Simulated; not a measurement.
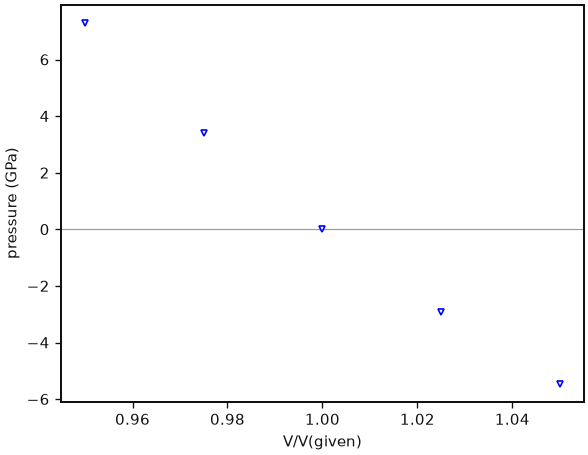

The figure shows the pressure against V/V(given).

How it was computed, with an electronic-structure code: periodic Kohn-Sham DFT of a crystal at fixed atoms, scaled to the stated factor times the given cell; pressure positive in compression, energy less spherical unpolarised free atoms. Level: PBE.

**For which of these solids was it computed?**
A. AgI, Fm-3m (No. 225), 29.2 Å³/atom
B. CdO, Fm-3m (No. 225), 13.5 Å³/atom
C. BeS, F-43m (No. 216), 14.3 Å³/atom

B, CdO: pressure from −5.5 GPa to 7.3 GPa. The others give: AgI, pressure from −1.718 GPa to 2.514 GPa; BeS, pressure from −2.057 GPa to 5.891 GPa.

For AgI, limits of the calculation: no spin-orbit coupling on heavy atoms.

Cost: 15 timed runs behind this (inputs of 2 atoms) needed 1.1 to 18 s of wall time each (median 5.1 s), on one thread of various Arm Neoverse and Intel Xeon processors. The hosts were shared, and the program was a development build.
